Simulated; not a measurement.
# MnSe: a changed input and its effect

System: MnSe (P4/nmm, 4 atoms in the cell).
Method of the first run: DFT, LDA, PAW with the program's default frozen-core files, scalar-relativistic, spin-polarised.

The structure derives from a Materials Project entry. Text and figures count atoms from 1; the logs count them from 0 in places.

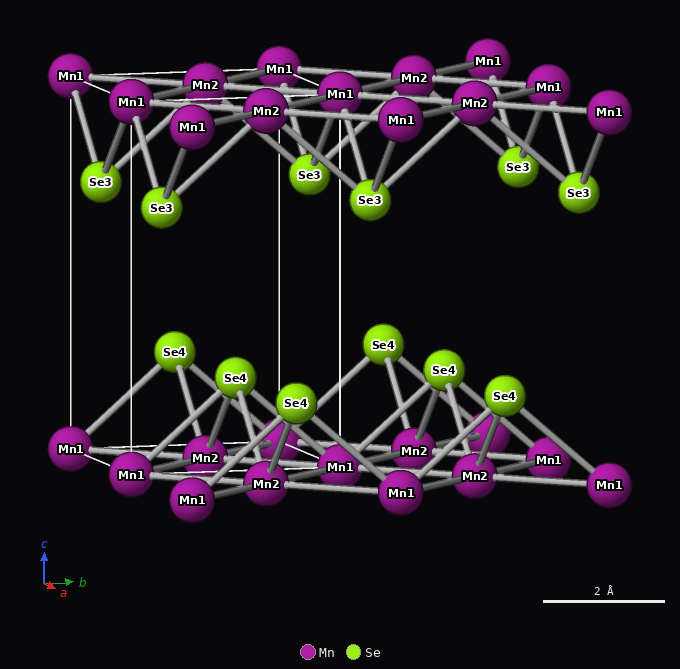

Fig. 1: The structure (ball-and-stick view of the cell of the calculation, repeated 2 × 2 × 1, seen slightly off an axis; atoms are numbered from 1 in the order of the input). Near neighbours in the crystal (not all of them lie inside the picture): Mn has 4 Mn at 2.55 Å and 4 Se at 2.39 Å; Se has 4 Mn at 2.39 Å.

**The input, the first run**
```yaml
crystal:
  lattice:
    - [3.613289, 0.0, 0.0]
    - [0.0, 3.613289, 0.0]
    - [0.0, 0.0, 6.246356]
  atoms:
    - { symbol: Mn, position: [0.0, 0.0, 0.0], spin: 4.0 }
    - { symbol: Mn, position: [0.5, 0.5, 0.0], spin: -4.0 }
    - { symbol: Se, position: [0.5, 0.0, 0.750317] }
    - { symbol: Se, position: [0.0, 0.5, 0.249683] }
magnetization:
  spin_polarized: true
kpoints:
  mp_grid: { grid: [8, 8, 5] }
scf:
  occupations: { method: fermi_dirac, width: 0.05 }
hamiltonian:
  xc: lda
  pseudopotentials: { kind: paw }
output:
  forces: true
  stress: true
  eigenvalues: true
  hubbard: { sites: [{ species: Mn, l: d }] }
  populations: true
```

Launched with:
```bash
dft run input.yaml --threads 2 --pin off --max-ram 6144MiB --backend cpu --events-out ev --progress --plain --runs-dir out
```

Hardware: 2 threads of Intel Xeon (Granite Rapids), 32 GiB of memory available, shared host.

**Output, shortened to warnings, some set-up lines, iterations and results (the first run)**
```
Basis set: ecut = 420 eV, 1573 PW (Γ)
Symmetry: 8 space group operations
k-points: 45 of 320 (time reversal used)
Initial density: superposition of atomic densities (chi_scale 0.1, normalization cell, long waves kept (reshape's long-wave potential 0.25 eV rms))
[...]
SCF iter   1: F=—  HF=-18452.600800 eV  |F-HF|=—  |Δ(HF+E_count)|=         —  Δρ=1.12e-1 (↑1.12e-1 ↓1.12e-1)  dr2=5.73e1  dr2_m=4.28e0  M=0.000 μB ∫|m|=4.902 μB  β_m=0.30  …
SCF iter   2: F=—  HF=-18453.912827 eV  |F-HF|=—  |Δ(HF+E_count)|=    1.31e0  Δρ=7.82e-2 (↑7.81e-2 ↓7.82e-2)  dr2=2.54e1  dr2_m=3.35e0  M=-0.002 μB ∫|m|=4.573 μB  β_m=0.52  …
SCF iter   3: F=—  HF=-18451.965760 eV  |F-HF|=—  |Δ(HF+E_count)|=    1.95e0  Δρ=2.90e-2 (↑2.89e-2 ↓2.90e-2)  dr2=1.03e1  dr2_m=1.02e-1  M=-0.002 μB ∫|m|=4.462 μB  β_m=0.53  …
SCF iter   4: F=—  HF=-18449.875429 eV  |F-HF|=—  |Δ(HF+E_count)|=    2.09e0  Δρ=1.40e-2 (↑1.40e-2 ↓1.40e-2)  dr2=1.51e0  dr2_m=7.68e-3  M=-0.005 μB ∫|m|=3.990 μB  β_m=0.76  …
SCF iter   5: F=—  HF=-18450.206942 eV  |F-HF|=—  |Δ(HF+E_count)|=   3.32e-1  Δρ=2.66e-2 (↑2.66e-2 ↓2.66e-2)  dr2=4.34e-1  dr2_m=4.67e-1  M=-0.001 μB ∫|m|=4.641 μB  β_m=0.74  …
[... 9 lines ...]
SCF iter  15: F=—  HF=-18450.163142 eV  |F-HF|=—  |Δ(HF+E_count)|=   1.26e-8  Δρ=1.16e-5 (↑1.16e-5 ↓4.98e-6)  dr2=1.04e-7  dr2_m=3.15e-8  M=0.000 μB ∫|m|=5.499 μB  β_m=0.88  …
SCF iter  16: F=—  HF=-18450.163142 eV  |F-HF|=—  |Δ(HF+E_count)|=   2.06e-8  Δρ=4.19e-6 (↑4.19e-6 ↓1.63e-6)  dr2=2.37e-8  dr2_m=1.42e-9  M=0.000 μB ∫|m|=5.499 μB  β_m=0.86  …
SCF iter  17: F=—  HF=-18450.163142 eV  |F-HF|=—  |Δ(HF+E_count)|=   3.92e-9  Δρ=6.04e-6 (↑6.04e-6 ↓5.67e-6)  dr2=1.21e-7  dr2_m=2.22e-9  M=-0.000 μB ∫|m|=5.499 μB  β_m=0.93  …
SCF iter  18: F=-18450.163142 eV  HF=-18450.163142 eV  |F-HF|=8.76e-9  |Δ(HF+E_count)|=   4.04e-9  Δρ=1.67e-6 (↑1.67e-6 ↓1.63e-6)  dr2=9.44e-9  dr2_m=2.83e-10  M=0.000 μB …
SCF 1 converged in 18 iterations: F = -18450.163142 eV  dr2 = 9.44e-9
SCF converged after 18 iterations
Magnetization: 0.0000 μB (31.0000 up, 31.0000 down)
Absolute magnetization: 5.5008 μB (∫|ρ↑−ρ↓|, with the PAW one-centre terms)
Spin contamination: 2.2313 ħ² per cell (⟨S²⟩ above its minimum at these occupations)
Per-site moments (μB) at R_I (Å): [(2.4568348616358016, 0.984514389169743), (-2.456829251410565, 0.984514389169743), (8.68006782674009e-7, 0.9845143891697432), (8.680067826021073e-7, 0.984514389169743)]
Free energy (F): -18450.163142 eV
Harris-Foulkes:  -18450.163142 eV  (|F-HF|=8.76e-9)
Internal energy: -18450.129592 eV  (E = F + TS)
E sigma→0 (E₀):  -18450.146367 eV
Entropy (-TS):   -0.033550 eV (-8.387 meV/atom)
Fermi energy:    9.898089 eV
--- Per-component energies (eV) ---
  E_band       = -1365.320083
  E_kinetic    = 854.231391
  E_local      = -11537.521734  (includes V_loc(G=0)·N_el)
  E_nonlocal   = -681.483852
  E_hartree    = 5332.334023
  E_xc         = -434.610737
  E_vxc        = -489.723915  (∫ρ·V_xc dr)
  E_paw        = -6142.012791  (= ΣΔE_a)
  E_vpaw       = -175.489572  (= ΣTr[D̂ρ^β])
  E_aug_tail   = -0.001175  (compensation charges beyond the density's cutoff)
  E_ewald      = -5846.267349
  E_core_change = 5.202631  (= ΣΔE_core)
  E_smearing   = -0.033550  (= −TS)
  E_closure    = 0.000000  (closes the sum)
  Σ components = -18450.163142   (vs F -18450.163142, Δ=0.00e0)
--- Forces (eV/Å), atoms counted from 1 ---
  atom   1  Mn    -0.00000000     0.00000000     0.00000000
  atom   2  Mn     0.00000000    -0.00000000    -0.00000000
  atom   3  Se    -0.00000000     0.00000000     0.31826624
  atom   4  Se     0.00000000    -0.00000000    -0.31826624
  max |Σ_I F_I| component: 0.00e0 eV/Å
--- Stress (GPa, compression-positive) ---
       -0.269803      -0.000000       0.000000
       -0.000000      -0.269803      -0.000000
        0.000000      -0.000000      -3.588661
  P = ⅓ Tr σ = -1.3761 GPa (-13.761 kbar)
--- Löwdin populations: 4 sites ---
  site symbol       q [e]    m [muB]
     0     Mn     14.4941     2.6758
     1     Mn     14.4941    -2.6758
     2     Se     16.2820     0.0000
     3     Se     16.2820     0.0000
  spilling = 0.007224 (of n_electrons = 62.000000)
--- Occupation matrices: 2 shells (Löwdin-built; ε = 2.00e-2, provisional) ---
  Mn0 d_3D: site group D2d (-42m)
  Mn0 d_3D up     Tr n = 4.3054  λ = 0.828 0.828 0.836 0.895 0.918  [3× xz 0.33 E(0.67) | z2 1.00 A1(1.00) | x2-y2 1.00 B2(1.00)]
  Mn0 d_3D dn     Tr n = 1.6523  λ = 0.241 0.313 0.313 0.319 0.467  [x2-y2 1.00 B2(1.00) | 3× z2 0.33 E(0.67) | xy 1.00 B1(1.00)]
  Mn1 d_3D: site group D2d (-42m)
  Mn1 d_3D up     Tr n = 1.6523  λ = 0.241 0.313 0.313 0.319 0.467  [x2-y2 1.00 B2(1.00) | 3× z2 0.33 E(0.67) | xy 1.00 B1(1.00)]
[...]
```

The input of the second run differs as follows (lines with − go, lines with + come):
```diff
+  mixing: { algorithm: broyden, beta: 0.05 }
+  hubbard: { sites: [{ species: Mn, l: d, u_eff: 8 }] }
-  hubbard: { sites: [{ species: Mn, l: d }] }
```

Predict how the results change.

The total energies belong to different models, so their difference says nothing on which is more stable or more accurate. The pressure goes from −1.38 to 27.08 GPa. The largest force goes from 0.318 to 2.797 eV/Å. The SCF takes 22 iterations against 18.

**Output, shortened to warnings, some set-up lines, iterations and results (the second run)**
```
Basis set: ecut = 420 eV, 1573 PW (Γ)
Symmetry: 8 space group operations
k-points: 45 of 320 (time reversal used)
Initial density: superposition of atomic densities (chi_scale 0.1, normalization cell, long waves kept (reshape's long-wave potential 0.25 eV rms))
[...]
SCF iter   1: F=—  HF=-18452.689723 eV  |F-HF|=—  |Δ(HF+E_count)|=         —  Δρ=1.19e-1 (↑1.19e-1 ↓1.19e-1)  dr2=8.97e1  dr2_m=6.47e-1  M=0.000 μB ∫|m|=6.578 μB  β_m=0.05  …
SCF iter   2: F=—  HF=-18449.604142 eV  |F-HF|=—  |Δ(HF+E_count)|=    3.09e0  Δρ=8.82e-2 (↑8.82e-2 ↓8.82e-2)  dr2=5.68e1  dr2_m=1.61e-1  M=-0.000 μB ∫|m|=7.189 μB  β_m=0.05  …
SCF iter   3: F=—  HF=-18443.338693 eV  |F-HF|=—  |Δ(HF+E_count)|=    6.27e0  Δρ=3.13e-2 (↑3.13e-2 ↓3.13e-2)  dr2=4.99e0  dr2_m=4.49e-1  M=0.000 μB ∫|m|=8.532 μB  β_m=1.00  …
SCF iter   4: F=—  HF=-18443.122800 eV  |F-HF|=—  |Δ(HF+E_count)|=   2.16e-1  Δρ=4.15e-2 (↑4.15e-2 ↓4.15e-2)  dr2=3.86e0  dr2_m=4.66e-2  M=0.000 μB ∫|m|=8.893 μB  β_m=1.00  …
SCF iter   5: F=—  HF=-18443.523767 eV  |F-HF|=—  |Δ(HF+E_count)|=   4.01e-1  Δρ=4.17e-2 (↑4.17e-2 ↓4.17e-2)  dr2=5.81e0  dr2_m=2.21e-3  M=0.000 μB ∫|m|=8.976 μB  β_m=0.05  …
[... 13 lines ...]
SCF iter  19: F=—  HF=-18443.087154 eV  |F-HF|=—  |Δ(HF+E_count)|=   1.58e-7  Δρ=7.59e-6 (↑7.59e-6 ↓7.37e-6)  dr2=1.90e-7  dr2_m=1.53e-9  M=0.000 μB ∫|m|=9.074 μB  β_m=0.05  …
SCF iter  20: F=—  HF=-18443.087154 eV  |F-HF|=—  |Δ(HF+E_count)|=   1.64e-7  Δρ=3.98e-6 (↑3.98e-6 ↓3.78e-6)  dr2=2.73e-8  dr2_m=3.71e-9  M=0.000 μB ∫|m|=9.074 μB  β_m=0.05  …
SCF iter  21: F=—  HF=-18443.087154 eV  |F-HF|=—  |Δ(HF+E_count)|=   6.54e-8  Δρ=2.76e-6 (↑2.76e-6 ↓2.57e-6)  dr2=1.57e-8  dr2_m=2.28e-9  M=0.000 μB ∫|m|=9.074 μB  β_m=0.05  …
SCF iter  22: F=-18443.087154 eV  HF=-18443.087154 eV  |F-HF|=3.65e-9  |Δ(HF+E_count)|=   2.79e-8  Δρ=9.02e-7 (↑8.87e-7 ↓9.02e-7)  dr2=1.89e-9  dr2_m=5.41e-11  M=0.000 μB …
SCF 1 converged in 22 iterations: F = -18443.087154 eV  dr2 = 1.89e-9
this state was not tested for a lower state beside it, because the mixer in use, unlike msr1, does not test its closes by its own steps (another_mixer; see scf.mixing.algorithm and scf.lower_state_search)
SCF converged after 22 iterations
Magnetization: 0.0000 μB (31.0000 up, 31.0000 down)
Absolute magnetization: 9.0763 μB (∫|ρ↑−ρ↓|, with the PAW one-centre terms)
Spin contamination: 4.7471 ħ² per cell (⟨S²⟩ above its minimum at these occupations)
Per-site moments (μB) at R_I (Å): [(4.106207832599073, 0.984514389169743), (-4.106207874571946, 0.984514389169743), (4.115513293307996e-8, 0.9845143891697432), (4.1155132449825214e-8, 0.984514389169743)]
Free energy (F): -18443.087154 eV
Harris-Foulkes:  -18443.087154 eV  (|F-HF|=3.65e-9)
Internal energy: -18443.087154 eV  (E = F + TS)
E sigma→0 (E₀):  -18443.087154 eV
Fermi energy:    10.512451 eV
--- Per-component energies (eV) ---
  E_band       = -1402.605510
  E_kinetic    = 851.191160
  E_local      = -11532.169284  (includes V_loc(G=0)·N_el)
  E_nonlocal   = -670.138547
  E_hartree    = 5324.633382
  E_xc         = -435.633114
  E_vxc        = -491.002129  (∫ρ·V_xc dr)
  E_hubbard    = 4.090686  (on-site DFT+U / exact-exchange correction)
  E_vhub       = -35.106744  (the Hubbard potential's part of the band-sum identity)
  E_paw        = -6143.995546  (= ΣΔE_a)
  E_vpaw       = -174.645954  (= ΣTr[D̂ρ^β])
  E_aug_tail   = -0.001173  (compensation charges beyond the density's cutoff)
  E_ewald      = -5846.267349
  E_core_change = 5.202631  (= ΣΔE_core)
  E_smearing   = -0.000000  (= −TS)
  E_closure    = -0.000000  (closes the sum)
  Σ components = -18443.087154   (vs F -18443.087154, Δ=0.00e0)
--- Forces (eV/Å), atoms counted from 1 ---
  atom   1  Mn    -0.00000000     0.00000000     0.00000000
  atom   2  Mn     0.00000000    -0.00000000    -0.00000000
  atom   3  Se     0.00000000    -0.00000000    -2.79659801
  atom   4  Se    -0.00000000     0.00000000     2.79659801
  max |Σ_I F_I| component: 1.30e-18 eV/Å
--- Stress (GPa, compression-positive) ---
       32.570626       0.000000       0.000000
        0.000000      32.570626      -0.000000
        0.000000      -0.000000      16.098370
  P = ⅓ Tr σ = 27.0799 GPa (270.799 kbar)
Occupation matrices written to [file]
--- Löwdin populations: 4 sites ---
  site symbol       q [e]    m [muB]
     0     Mn     14.0647     4.4552
     1     Mn     14.0647    -4.4552
     2     Se     16.7145    -0.0000
     3     Se     16.7145    -0.0000
  spilling = 0.007122 (of n_electrons = 62.000000)
```

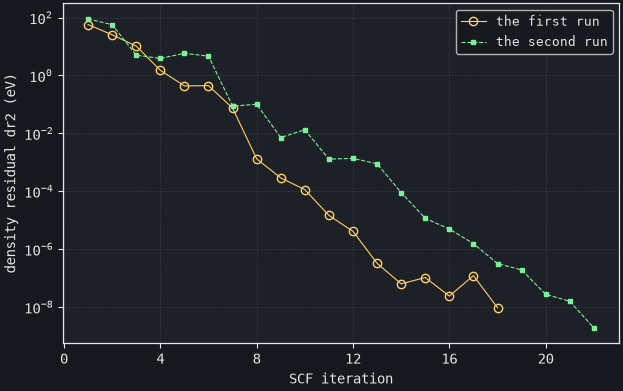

Fig. 2: Convergence of the two runs: density residual dr2 against the SCF iteration. The first run takes 18 iterations in all, and the second run takes 22.

**The two runs side by side**

| quantity | the first run | the second run |
| --- | --- | --- |
| outcome | converged | converged |
| free energy per atom (eV) | −4612.5408 | −4610.7718 |
| energy per atom, smearing taken to zero (eV) | −4612.5366 | −4610.7718 |
| net moment of the cell (μB) | 0.00 | 0.00 |
| absolute moment of the cell (μB) | 5.50 | 9.08 |
| pressure (GPa) | −1.38 | 27.08 |
| largest force (eV/Å) | 0.318 | 2.797 |
| SCF iterations | 18 | 22 |
| irreducible k-points | 45 | 45 |
| plane waves at Γ | 1573 | 1573 |
| gap on the mesh (eV) | – | 2.04 |
| wall time (shared host) | 14 s | 17 s |

For the second run: Warnings: no lower state was ruled out.
